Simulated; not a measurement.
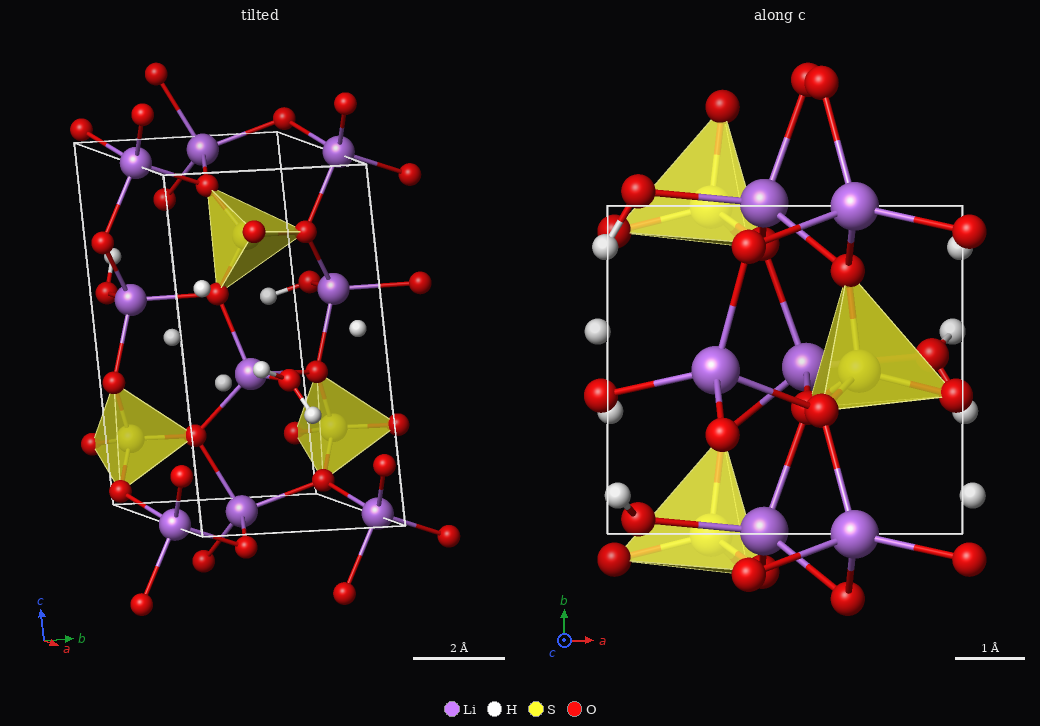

The structure above is drawn in polyhedral style and viewed slightly off an axis and along the c axis. The parallelepiped is the conventional unit cell. Some atoms of the next cells are drawn as well.

Li₂H₂SO₅, space group P2_1 (No. 4), a = 5.46 Å, b = 4.82 Å, c = 8.13 Å, α = 90.00°, β = 107.04°, γ = 90.00°.

Electronic-structure method: DFT, HSE06, plane waves, PAW. Parameters: plane-wave cutoff 420 eV, k-points about 0.40 Å⁻¹ apart, no spin polarisation.

Question: Metal or not?

Answer: An insulator at this level, with a gap of 7.70 eV, direct.

Question: What pressure does the calculation give for this cell?

Answer: The computed pressure is -0.6 GPa (stretched: it would shrink).

Starting structure: a structure listed in the Materials Project. Earlier steps of the study, as a rule a relaxation of our own, may have changed the cell and positions, so they can lie some per cent off the listed ones. A calculation with the program used it as input.

The HSE06 single point behind this (20 atoms in its input) needed 72 s of wall time on one NVIDIA H100 GPU, with 2 threads of AMD EPYC 7R13 (Zen 3). The host was shared, so the time is rough. The program was a development build.
